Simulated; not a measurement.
## Two runs on TaRu

System: TaRu (Amm2, 2 atoms in the cell).
Method of run 1: DFT PBEsol, scalar-relativistic, plane waves, PAW, no spin polarisation.

The structure derives from an entry of the Crystallography Open Database. Text and figures count atoms from 1; the logs count them from 0 in places.

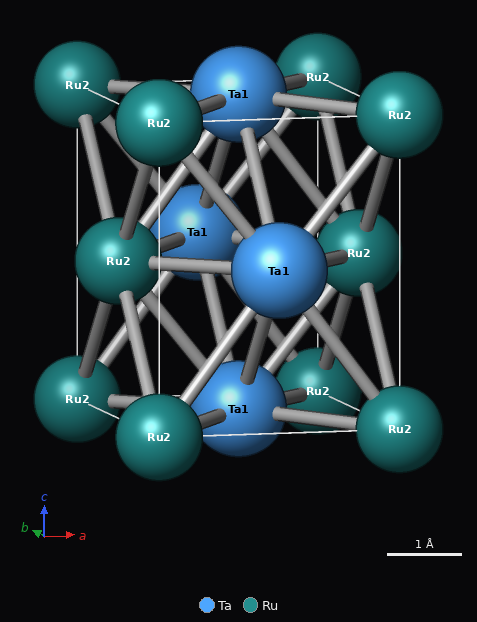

Fig. 1: The structure (ball-and-stick view of the cell 2 times as large as that of the calculation, set on its symmetry axes, seen slightly off an axis; atoms are numbered from 1 in the order of the input). An atom can appear more than once, as a periodic image. Near neighbours in the periodic cell (some may lie outside the picture): Ta has 8 Ru at 2.69 to 2.80 Å and 4 Ta at 3.05 Å; Ru has 4 Ru at 3.05 Å and 8 Ta at 2.69 to 2.80 Å.

The input, run 1:
```yaml
crystal:
  lattice:
    - [3.053, 0.0, 0.0]
    - [0.0, 3.053, 0.0]
    - [0.0, 0.0, 3.389]
  atoms:
    - { symbol: Ta, position: [0.5173707856, 0.4826292144, 0.5] }
    - { symbol: Ru, position: [0.0, 0.0, 0.0] }
basis:
  ecutwfc: 420
kpoints:
  mp_grid: { grid: [16, 16, 14] }
hamiltonian:
  xc: pbesol
scf:
  occupations: { method: gaussian, width: 0.15 }
output:
  forces: true
  stress: true
  eigenvalues: true
```

Command:
```bash
dft run input.yaml --threads 1 --pin off --max-ram 2560MiB --backend cpu --events-out ev --progress --plain --runs-dir out
```

Hardware: 1 thread of Intel Xeon @ 2.50GHz (Skylake/Cascade Lake), 189 GiB of memory available, shared host.

Output, shortened to warnings, some set-up lines, iterations and results (run 1):
```
Basis set: ecut = 420 eV, 643 PW (Γ), exchange–correlation on 48×48×48 points (8 copies of the dense FFT grid, shifted against one another)
Symmetry: 4 space group operations
k-points: 584 of 3584 (time reversal used)
Initial density: superposition of atomic densities (neutral atoms: chi_scale 0, normalization atom), corrected by the library's trained network
[...]
SCF iter   1: F=—  HF=-15623.577553 eV  |F-HF|=—  |Δ(HF+E_count)|=         —  Δρ=9.45e-3  dr2=3.54e-2  ethr=1.77e-3  ⟨swp⟩=5.0  Hψ=45613  notcnv=0
SCF iter   2: F=—  HF=-15623.575077 eV  |F-HF|=—  |Δ(HF+E_count)|=   2.48e-3  Δρ=5.39e-3  dr2=1.30e-2  ethr=1.22e-4  ⟨swp⟩=1.2  Hψ=15878  notcnv=0
SCF iter   3: F=—  HF=-15623.573440 eV  |F-HF|=—  |Δ(HF+E_count)|=   1.64e-3  Δρ=7.80e-4  dr2=2.16e-4  ethr=4.50e-5  ⟨swp⟩=1.4  Hψ=11548  notcnv=0
SCF iter   4: F=—  HF=-15623.573408 eV  |F-HF|=—  |Δ(HF+E_count)|=   3.18e-5  Δρ=1.36e-4  dr2=2.89e-6  ethr=7.46e-7  ⟨swp⟩=2.1  Hψ=18424  notcnv=0
SCF iter   5: F=—  HF=-15623.573426 eV  |F-HF|=—  |Δ(HF+E_count)|=   1.84e-5  Δρ=3.82e-5  dr2=6.59e-7  ethr=9.98e-9  ⟨swp⟩=2.0  Hψ=19587  notcnv=0
SCF iter   6: F=-15623.573426 eV  HF=-15623.573426 eV  |F-HF|=6.90e-9  |Δ(HF+E_count)|=   2.29e-7  Δρ=5.79e-6  dr2=9.05e-9  ethr=3.45e-10  ⟨swp⟩=3.4  Hψ=46547  notcnv=0
SCF 1 converged in 6 iterations: F = -15623.573426 eV  dr2 = 9.05e-9
SCF converged after 6 iterations
Free energy (F): -15623.573426 eV
Harris-Foulkes:  -15623.573426 eV  (|F-HF|=6.90e-9)
Internal energy: -15623.551704 eV  (E = F + TS)
E sigma→0 (E₀):  -15623.562565 eV
Entropy (-TS):   -0.021722 eV (-10.861 meV/atom)
Fermi energy:    21.293527 eV
--- Per-component energies (eV) ---
  E_band       = -175.041273
  E_kinetic    = 880.218042
  E_local      = -1928.744570  (includes V_loc(G=0)·N_el)
  E_nonlocal   = 361.900968
  E_hartree    = 645.974128
  E_xc         = -406.605651
  E_vxc        = -442.667344  (∫ρ·V_xc dr)
  E_paw        = -11671.993483  (= ΣΔE_a)
  E_vpaw       = -337.694393  (= ΣTr[D̂ρ^β])
  E_aug_tail   = -0.000042  (compensation charges beyond the density's cutoff)
  E_ewald      = -3504.768038
  E_core_change = 0.466942  (= ΣΔE_core)
  E_smearing   = -0.021722  (= −TS)
  E_closure    = 0.000000  (closes the sum)
  Σ components = -15623.573426   (vs F -15623.573426, Δ=0.00e0)
--- Forces (eV/Å), atoms counted from 1 ---
  atom   1  Ta    -0.26979287     0.26979287     0.00000000
  atom   2  Ru     0.26987493    -0.26987493     0.00000000
  max |Σ_I F_I| component: 8.21e-5 eV/Å
--- Stress (GPa, compression-positive) ---
       -5.292287      -0.092098       0.000000
       -0.092098      -5.292287       0.000000
        0.000000       0.000000      -3.678109
  P = ⅓ Tr σ = -4.7542 GPa (-47.542 kbar)
```

Run 2 used a changed input.

The two runs side by side:

| quantity | run 1 | run 2 |
| --- | --- | --- |
| outcome | converged | converged |
| free energy per atom (eV) | −7811.7867 | −7811.7811 |
| energy per atom, smearing taken to zero (eV) | −7811.7813 | −7811.7757 |
| gap on the mesh (eV) | 0.00 | 0.00 |
| pressure (GPa) | −4.75 | −4.44 |
| largest force (eV/Å) | 0.382 | 0.513 |
| SCF iterations | 6 | 6 |
| irreducible k-points | 584 | 584 |
| plane waves at Γ | 643 | 643 |
| wall time (shared host) | 45 s | 53 s |

What was changed in the input?

The change (lines with − go, lines with + come):
```diff
-    - { symbol: Ta, position: [0.5173707856, 0.4826292144, 0.5] }
+    - { symbol: Ta, position: [0.4768389525, 0.5231610475, 0.5] }
```

With the same functional and potentials, run 2 lies 5.6 meV per atom higher. The pressure goes from −4.75 to −4.44 GPa. The largest force goes from 0.382 to 0.513 eV/Å. The number of SCF iterations is the same.

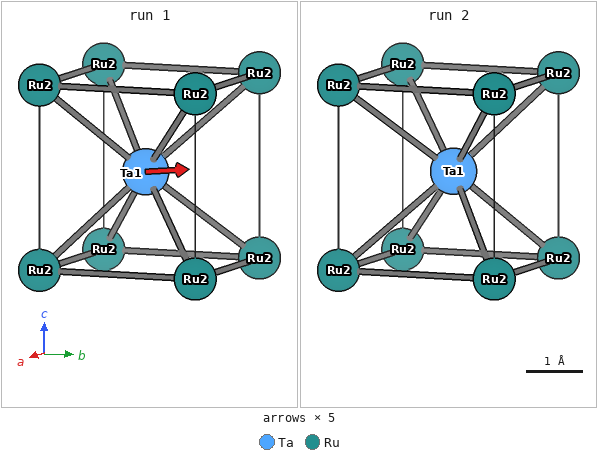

Fig. 2: The two input geometries at one scale (ball-and-stick view of the cell of the calculation, seen slightly off an axis). The red arrows on the first give the shifts of the atoms relative to the cell, magnified 5 times. The largest move is that of Ta1, 0.17 Å. Ru stays in place. The cell doesn't change. Among the contacts that change: Ta1–Ru2 2.686 → 2.824 Å.

Output, shortened to warnings, some set-up lines, iterations and results (run 2):
```
Basis set: ecut = 420 eV, 643 PW (Γ), exchange–correlation on 48×48×48 points (8 copies of the dense FFT grid, shifted against one another)
Symmetry: 4 space group operations
k-points: 584 of 3584 (time reversal used)
Initial density: superposition of atomic densities (neutral atoms: chi_scale 0, normalization atom), corrected by the library's trained network
[...]
SCF iter   1: F=—  HF=-15623.566516 eV  |F-HF|=—  |Δ(HF+E_count)|=         —  Δρ=9.62e-3  dr2=3.73e-2  ethr=1.77e-3  ⟨swp⟩=5.0  Hψ=45433  notcnv=0
SCF iter   2: F=—  HF=-15623.564004 eV  |F-HF|=—  |Δ(HF+E_count)|=   2.51e-3  Δρ=5.55e-3  dr2=1.41e-2  ethr=1.29e-4  ⟨swp⟩=1.1  Hψ=15855  notcnv=0
SCF iter   3: F=—  HF=-15623.562264 eV  |F-HF|=—  |Δ(HF+E_count)|=   1.74e-3  Δρ=8.29e-4  dr2=2.46e-4  ethr=4.85e-5  ⟨swp⟩=1.3  Hψ=11348  notcnv=0
SCF iter   4: F=—  HF=-15623.562227 eV  |F-HF|=—  |Δ(HF+E_count)|=   3.63e-5  Δρ=1.48e-4  dr2=3.63e-6  ethr=8.47e-7  ⟨swp⟩=2.1  Hψ=18676  notcnv=0
SCF iter   5: F=—  HF=-15623.562246 eV  |F-HF|=—  |Δ(HF+E_count)|=   1.82e-5  Δρ=4.49e-5  dr2=9.08e-7  ethr=1.25e-8  ⟨swp⟩=2.0  Hψ=19587  notcnv=0
SCF iter   6: F=-15623.562245 eV  HF=-15623.562245 eV  |F-HF|=6.46e-9  |Δ(HF+E_count)|=   3.15e-7  Δρ=6.02e-6  dr2=8.68e-9  ethr=3.45e-10  ⟨swp⟩=3.4  Hψ=46672  notcnv=0
SCF 1 converged in 6 iterations: F = -15623.562245 eV  dr2 = 8.68e-9
SCF converged after 6 iterations
Free energy (F): -15623.562245 eV
Harris-Foulkes:  -15623.562245 eV  (|F-HF|=6.46e-9)
Internal energy: -15623.540520 eV  (E = F + TS)
E sigma→0 (E₀):  -15623.551383 eV
Entropy (-TS):   -0.021726 eV (-10.863 meV/atom)
Fermi energy:    21.289652 eV
--- Per-component energies (eV) ---
  E_band       = -175.042006
  E_kinetic    = 880.324092
  E_local      = -1930.313795  (includes V_loc(G=0)·N_el)
  E_nonlocal   = 361.946748
  E_hartree    = 646.712244
  E_xc         = -406.628643
  E_vxc        = -442.697497  (∫ρ·V_xc dr)
  E_paw        = -11672.016206  (= ΣΔE_a)
  E_vpaw       = -337.723775  (= ΣTr[D̂ρ^β])
  E_aug_tail   = -0.000040  (compensation charges beyond the density's cutoff)
  E_ewald      = -3504.031863
  E_core_change = 0.466942  (= ΣΔE_core)
  E_smearing   = -0.021726  (= −TS)
  E_closure    = -0.000000  (closes the sum)
  Σ components = -15623.562245   (vs F -15623.562245, Δ=0.00e0)
--- Forces (eV/Å), atoms counted from 1 ---
  atom   1  Ta     0.36296791    -0.36296791     0.00000000
  atom   2  Ru    -0.36304335     0.36304335     0.00000000
  max |Σ_I F_I| component: 7.54e-5 eV/Å
--- Stress (GPa, compression-positive) ---
       -4.978165      -0.167249       0.000000
       -0.167249      -4.978165       0.000000
        0.000000       0.000000      -3.351365
  P = ⅓ Tr σ = -4.4359 GPa (-44.359 kbar)
```

For both runs: Spin–orbit coupling is left out, which matters for Ta.
